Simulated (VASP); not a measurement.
# A series of single points on AlNi

System: AlNi (2 atoms in the cell).
Method: Kohn-Sham DFT of a periodic cell, PBE, VASP PAW PBE potentials, recommended, spin-polarised (VASP 6.6.1).

The 7 runs differ only in the geometry, by an even scaling of the cell at fixed fractional positions. The structure derives from an entry of the Crystallography Open Database.

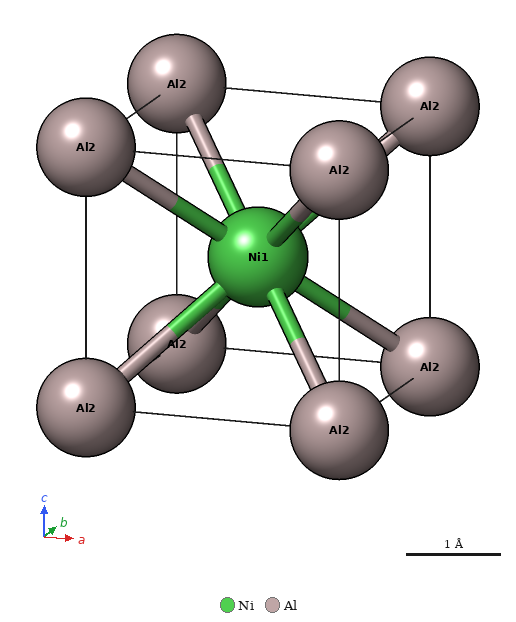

Figure 1. The structure of run 4 (ball-and-stick view of the cell of the calculation, seen slightly off an axis; atoms are numbered from 1 in the order of the input).

## INCAR of run 4
```
SYSTEM = AlNi
ALGO = Normal
EDIFF = 1E-7
ENCUT = 520
GGA = PE
ISIF = 2
ISMEAR = -1
ISPIN = 2
LASPH = .TRUE.
LCHARG = .FALSE.
LMAXMIX = 4
LORBIT = 11
LREAL = .FALSE.
LWAVE = .FALSE.
MAGMOM = 1 0
NBANDS = 18
NELM = 120
PREC = Accurate
SIGMA = 0.05
```

## KPOINTS of run 4
```
k-points
0
G
  9 9 9
  0 0 0
```

## POSCAR of run 4
```
AlNi
1.0
    2.8810000000      0.0000000000      0.0000000000
    0.0000000000      2.8810000000      0.0000000000
    0.0000000000      0.0000000000      2.8810000000
Ni Al
1 1
Direct
    0.5000000000      0.5000000000      0.5000000000
    0.0000000000      0.0000000000      0.0000000000
```

Command:
```bash
cat potpaw_PBE.64/Ni/POTCAR potpaw_PBE.64/Al/POTCAR > POTCAR
mpirun -np 1 vasp_std > vasp.out
```

Run 3 has the same physical settings and fractional positions; its lattice vectors (Å) are:
```
   2.861664    0.000000    0.000000
   0.000000    2.861664    0.000000
   0.000000    0.000000    2.861664
```

## Results, with one run withheld

```tsv
run	volume per atom (Å³)	free energy per atom, from the lowest run given (meV)	pressure (GPa)
1	11.239	34.39	13.78
2	11.478	17.10	9.40
3	11.717	?	?
4	11.956	0.50	1.93
5	12.196	0.00	−1.24
6	12.435	4.00	−4.10
7	12.674	12.05	−6.67
```

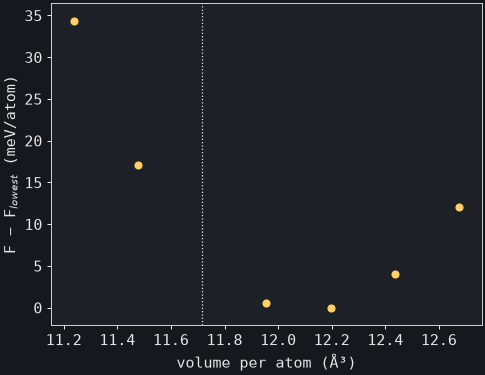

Figure 2. Free energy per atom of the runs given; the dotted line marks run 3.

Fit the runs given and predict run 3.

A cubic polynomial in V^(−2/3) (the Birch–Murnaghan form), fitted to the 6 runs given, misses them by under 0.01 meV per atom. With x = V^(−2/3) − 0.19102 Å⁻², it reads F = 0.25324 + 970.9 x + 3.7701e+05 x² + 3.9647e+05 x³ (meV per atom). At run 3 it gives 6.02 meV per atom, and the run itself gives 6.02. The slope of the fit gives a pressure −dF/dV of 5.50 GPa there, and the run prints 5.47 GPa. The fit has its minimum at 12.100 Å³ per atom, where V d²F/dV² gives 159 GPa: the bulk modulus at this level, since symmetry fixes the shape and the positions.

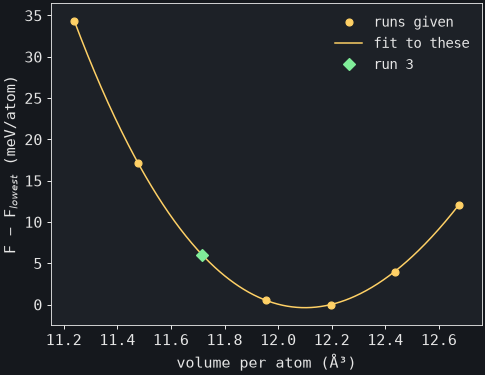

Figure 3. The fit and the withheld run.

## OSZICAR and lines of OUTCAR (run 3)
```
N       E                     dE             d eps       ncg     rms          rms(c)
DAV:   1     0.464654455850E+02    0.46465E+02   -0.52475E+03  2600   0.807E+02
DAV:   2    -0.924180442765E+01   -0.55707E+02   -0.49044E+02  2738   0.164E+02
DAV:   3    -0.119050968816E+02   -0.26633E+01   -0.26170E+01  3038   0.371E+01
DAV:   4    -0.119385190482E+02   -0.33422E-01   -0.33393E-01  2912   0.366E+00
DAV:   5    -0.119392462945E+02   -0.72725E-03   -0.72719E-03  2952   0.587E-01    0.126E+01
DAV:   6    -0.139179454834E+02   -0.19787E+01   -0.41166E+01  2864   0.754E+01    0.163E+01
DAV:   7    -0.105462777199E+02    0.33717E+01   -0.12699E+01  2830   0.445E+01    0.138E+00
DAV:   8    -0.105380619222E+02    0.82158E-02   -0.25710E-01  3288   0.466E+00    0.105E+00
DAV:   9    -0.105241932026E+02    0.13869E-01   -0.40580E-02  3206   0.195E+00    0.546E-01
DAV:  10    -0.105246746452E+02   -0.48144E-03   -0.93946E-04  3482   0.292E-01    0.215E-01
DAV:  11    -0.105246994746E+02   -0.24829E-04   -0.22377E-03  3104   0.419E-01    0.110E-01
DAV:  12    -0.105248124069E+02   -0.11293E-03   -0.22700E-04  3292   0.142E-01    0.418E-02
DAV:  13    -0.105248153091E+02   -0.29022E-05   -0.19850E-05  3416   0.393E-02    0.117E-02
DAV:  14    -0.105248147349E+02    0.57424E-06   -0.91297E-07  3120   0.857E-03    0.432E-03
DAV:  15    -0.105248146511E+02    0.83725E-07   -0.48624E-08  1474   0.218E-03
   1 F= -.10524815E+02 E0= -.10521608E+02  d E =-.641278E-02  mag=     0.0000
[... from OUTCAR:]
  free energy    TOTEN  =       -10.52481465 eV
  energy without entropy =      -10.51840187  energy(sigma->0) =      -10.52160826
 E-fermi :  10.2994     XC(G=0): -12.1464     alpha+bet :-18.1175
  free  energy   TOTEN  =       -10.5248146511 eV
  energy  without entropy=      -10.5184018661  energy(sigma->0) =      -10.52160826
```

Wall times with 2 atoms in the input: PBE single point, 18 s; PBE equation of state (6 runs), 18 to 30 s each. They ran on one MPI rank of Intel Xeon Platinum 8488C (Sapphire Rapids). The times give a sense of scale, and aren't a controlled comparison. The hosts were shared, so the times are rough.
